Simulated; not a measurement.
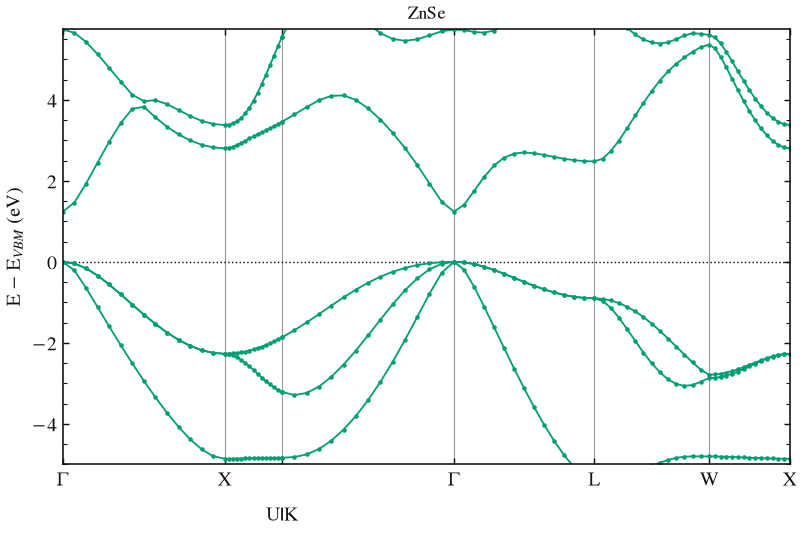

Band structure. Energies are counted from the top of the valence band.

Which Bravais lattice do the labels of the path belong to?

Answer. A face-centred cubic lattice: the path Γ–X–U|K–Γ–L–W–X runs through the special points of its Brillouin zone.

Input of the run:

```
crystal:
  lattice:
    - [0.0, 2.8166002553, 2.8166002553]
    - [2.8166002553, 0.0, 2.8166002553]
    - [2.8166002553, 2.8166002553, 0.0]
  atoms:
    - { symbol: Zn, position: [0.0, 0.0, 0.0] }
    - { symbol: Se, position: [0.25, 0.25, 0.25] }
basis:
  ecutwfc: 420
kpoints:
  mp_grid: { grid: [8, 8, 8] }
  band_path:
    path:
      - [[0.0, 0.0, 0.0], [-0.5, -0.5, 0.0], [-0.375, -0.375, 0.25]]
      - [[-0.375, 0.0, 0.375], [0.0, 0.0, 0.0], [0.0, 0.0, 0.5], [-0.5, -0.25, 0.25], [-0.5, -0.5, 0.0]]
    npoints: 14
hamiltonian:
  xc: pbesol
scf:
  occupations: { method: gaussian, width: 0.02 }
  n_extra_bands: 6
output:
  forces: true
  stress: true
  eigenvalues: true
  populations: true
  dos: { projected: true, de: 0.02, nscf_kmesh: { grid: [12, 12, 12] } }
  bader: true
```

Launched with:
```bash
dft run input.yaml --threads 1 --pin off --max-ram 2560MiB --backend cpu --events-out ev --progress --plain --runs-dir out
```

Read off the fundamental gap and say whether it is direct.

Answer. A semiconductor. The gap along this path is 1.24 eV and direct: both edges lie at Γ.

What are the direct gaps at L, Γ and W?

Answer. The direct gaps are 3.38 eV at L, 1.24 eV at Γ and 8.15 eV at W.

How much do the top valence band and the lowest conduction band disperse along the path?

Answer. The top valence band spans 2.8 eV and the lowest conduction band 4.1 eV.

Run time: the PBEsol single point behind this (2 atoms in its input) took 24 s (wall time) on one thread of Arm Neoverse V2, with a peak memory of 0.32 GiB. The host was shared with other jobs. The program was a development build.
